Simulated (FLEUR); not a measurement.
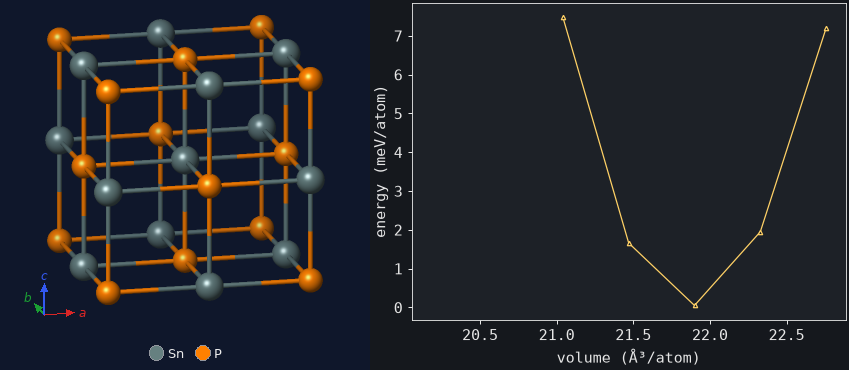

The figure shows the energy against volume for SnP, space group Fm-3m (No. 225). The conventional cell is drawn beside the plot.

Cell as given: a = 3.931 Å, b = 3.931 Å, c = 3.931 Å, α = 60.00°, β = 60.00°, γ = 60.00°; 2 atoms.

Calculation (FLEUR MaX-R8.1 (later development tree)): all-electron LAPW DFT, no spin polarisation; energies at scaled volumes of the given cell, shape and fractions fixed, counted from the fit's minimum, third-order Birch-Murnaghan fit. Level: PBE.

- k mesh: 8×8×8
- occupations: Fermi–Dirac
- smearing width: 0.05 eV
- potentials: all electron
- program settings: basis FLAPW, kmax 3.88 1/bohr

The points at volume 20.18 Å³/atom and 20.61 Å³/atom are left out of the plot. What values does the calculation give there?

```csv
volume (Å³/atom),energy (meV/atom)
20.18,33.95
20.61,18.01
```
